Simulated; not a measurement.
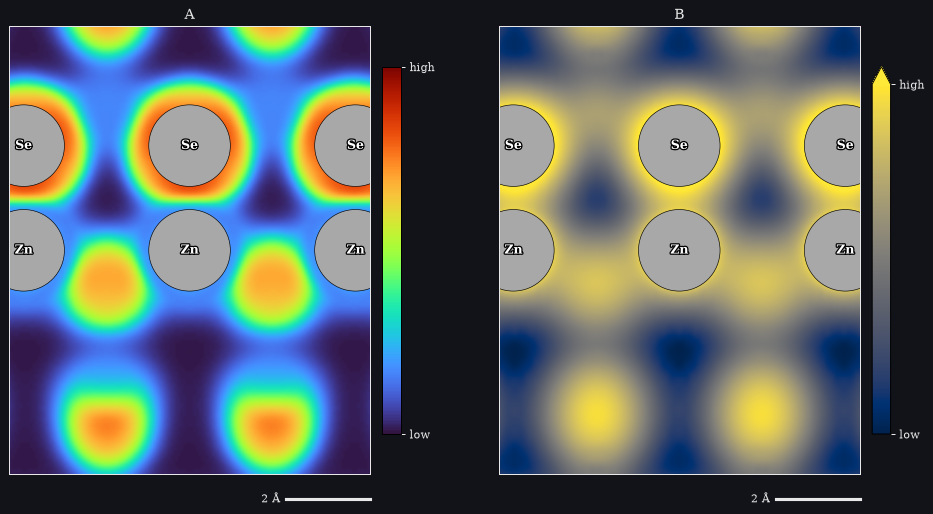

ZnSe: 2 fields on the (010) plane of the conventional cell, with unlabelled colour scales. Grey discs cover the atomic cores.

Space group R3m; changed on purpose from its base cell (equal xy, yz and zx shear strains of +2 %, PAW files); computed pressure about 2 GPa in this cell.

Level of theory: DFT, PBE, PAW with the program's default frozen-core files, scalar-relativistic.

Match the panels to the quantities (electron localisation function and valence pseudo-density).

Panel A: electron localisation function. Panel B: valence pseudo-density. From the grid: Zn–Se (2.50 Å): ρ is about 0.43 e/Å³ halfway; the ELF is about 0.60 at the midpoint.

The run behind this (2 atoms in its input) needed 9.6 s on one thread of Intel Xeon Platinum 8259CL (Skylake/Cascade Lake). The host was shared, so the time is rough. The program was a development build.
